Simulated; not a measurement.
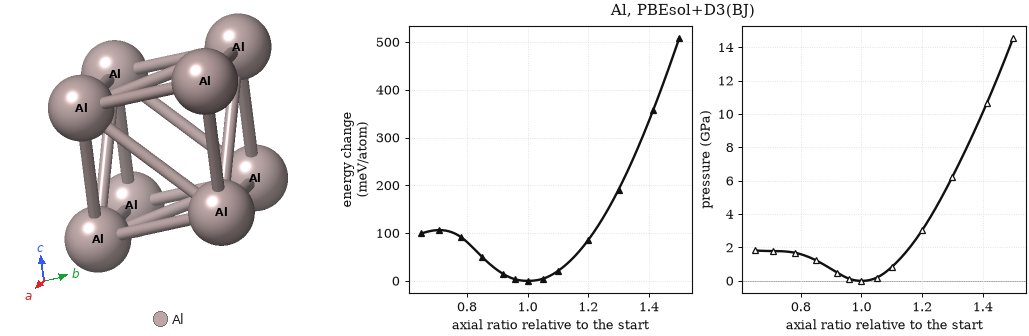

Caption: Energy change and pressure against relative axial ratio for Al, space group Fm-3m (No. 225). The cell is drawn beside the plot.

The energy change is 99 meV/atom at relative axial ratio 0.650 and 508 meV/atom at 1.500; the lowest computed point is at relative axial ratio 1.000 (0 meV/atom); the curve passes over a maximum at 0.707 (106 meV/atom) and turns down again towards the edge of the range. The pressure goes from 1.8 GPa at relative axial ratio 0.650 to 14.5 GPa at 1.500, not monotonically, with a low of 0.0 GPa at 1.000.

How it was computed, with an electronic-structure code: deformation of a crystal at fixed volume, lengths along the axis scaled against those across it, fractional coordinates fixed, by plane-wave density functional theory with PAW datasets, free energies less that of the undisturbed cell, pressure positive in compression; scalar-relativistic. Level: PBEsol with D3(BJ), no spin polarisation.

- wave cutoff: 420 eV
- k mesh: 28×28×28
- occupations: Gaussian
- smearing width: 0.15 eV
- k shift: (0, 0, 0) (mesh steps)
- start: relaxed
- path: tetragonal
- axis direction: (0, 0, 1) (Cartesian unit vector)

The given structure:
```yaml
crystal:
  lattice:
    - [0.00000, 1.98128, 1.98128]
    - [1.98128, 0.00000, 1.98128]
    - [1.98128, 1.98128, 0.00000]
  atoms:
    - { symbol: Al, position: [0.00000, 0.00000, 0.00000] }
```

Timing: 13 of the runs behind this (PBEsol+D3(BJ) single point) took 1.6 to 6.2 s of wall time each (median 4.4 s), on one thread of Intel Xeon 6975P-C (Granite Rapids). Launch command: `dft run input.yaml --threads 1 --pin off --max-ram 2560MiB --backend cpu --events-out ev --progress --plain --runs-dir out`. The hosts were shared with other jobs. The program was a development build.
